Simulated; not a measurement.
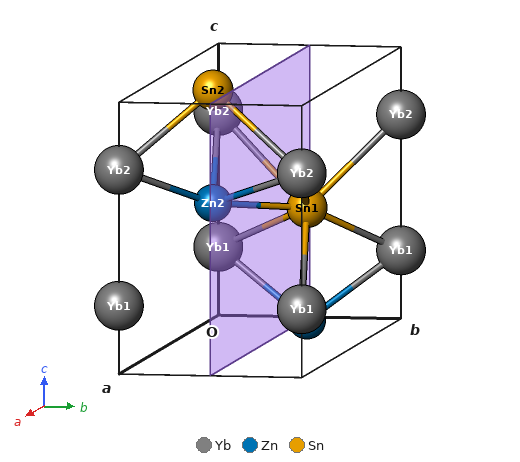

For YbZnSn, coordinates from a relaxation with the program, DFT, PAW plane waves, pbe: the shaded plane is a symmetry element of the crystal. Geometry calculated from the standardised cell; symmetry tolerance 0.002 Å.

a = 4.669 Å, b = 4.669 Å, c = 7.509 Å, α = 90.00°, β = 90.00°, γ = 120.00°.

```json
{"atom": "Yb1", "x": "0.0000", "y": "0.0000", "z": "0.2515"}
{"atom": "Yb2", "x": "0.0000", "y": "0.0000", "z": "0.7515"}
{"atom": "Zn1", "x": "0.3333", "y": "0.6667", "z": "0.0612"}
{"atom": "Zn2", "x": "0.6667", "y": "0.3333", "z": "0.5612"}
{"atom": "Sn1", "x": "0.3333", "y": "0.6667", "z": "0.4770"}
{"atom": "Sn2", "x": "0.6667", "y": "0.3333", "z": "0.9770"}
```

**Is it a mirror or a glide plane, and what is the operation?**

It is a glide plane with glide vector (1/2, 0, 1/2), parallel to (0 1 0), through (1/2, 1/2, 1/2): x, y, z → x−y+1, −y+1, z+1/2.

**Onto which atom does it carry each atom (up to whole multiples of a, b and c)?**

Yb1 → Yb2, Yb2 → Yb1, Zn1 → Zn2, Zn2 → Zn1, Sn1 → Sn2, Sn2 → Sn1.

**What is the crystal's space group?**

No. 186, P6_3mc.

The run behind this (6 atoms in its input) took 3.3 min of wall time on 2 threads (processor not recorded). Launch command: `dft run input.yaml --threads 2 --pin off --max-ram 4096MiB --backend cpu --events-out ev --progress --plain --runs-dir out`. The program was a development build.
